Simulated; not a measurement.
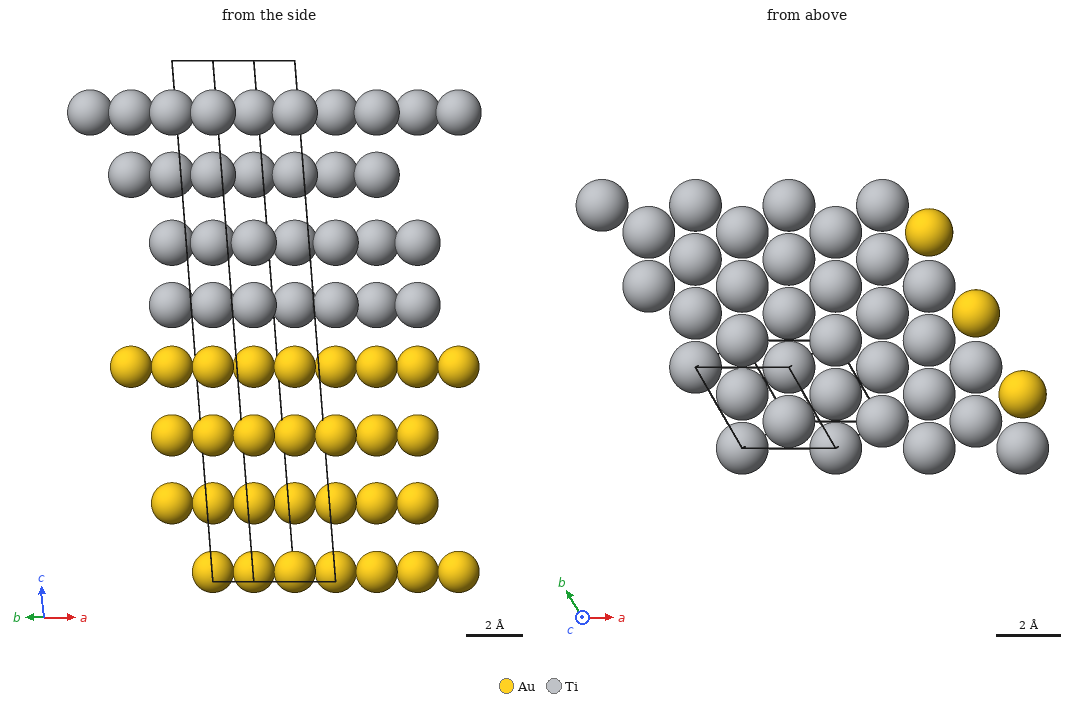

A spheres-only picture of a periodic stack of two materials, seen from the side and from above; the box is the simulation cell in a reduced setting, and 3×3 cells are drawn in the plane (a layer on the cell's face shows at both ends).

**What does the stack consist of?**

Au (1 1 1) (Fm-3m, 4 atoms) and Ti (1 1 1) (Fm-3m, 4 atoms).

**Give the in-plane cell and the period of the stack.**

The in-plane vectors are 2.94 and 2.94 Å long, those of Au, to which Ti is strained; the stack repeats after 18.7 Å.

The atoms and the stacking vector were relaxed with the program, DFT PBE, scalar-relativistic, plane waves, PAW, the in-plane cell held. The two parents, named as they started, are listed structures, not always the stable forms, and thin layers can change their stacking on relaxation.

Timing: the PBE cell relaxation behind this (8 atoms in its input) took 17 min of wall time on one thread of AMD EPYC 7571, with a peak memory of 0.94 GiB. The host was shared, so the time is rough. The program was a development build.
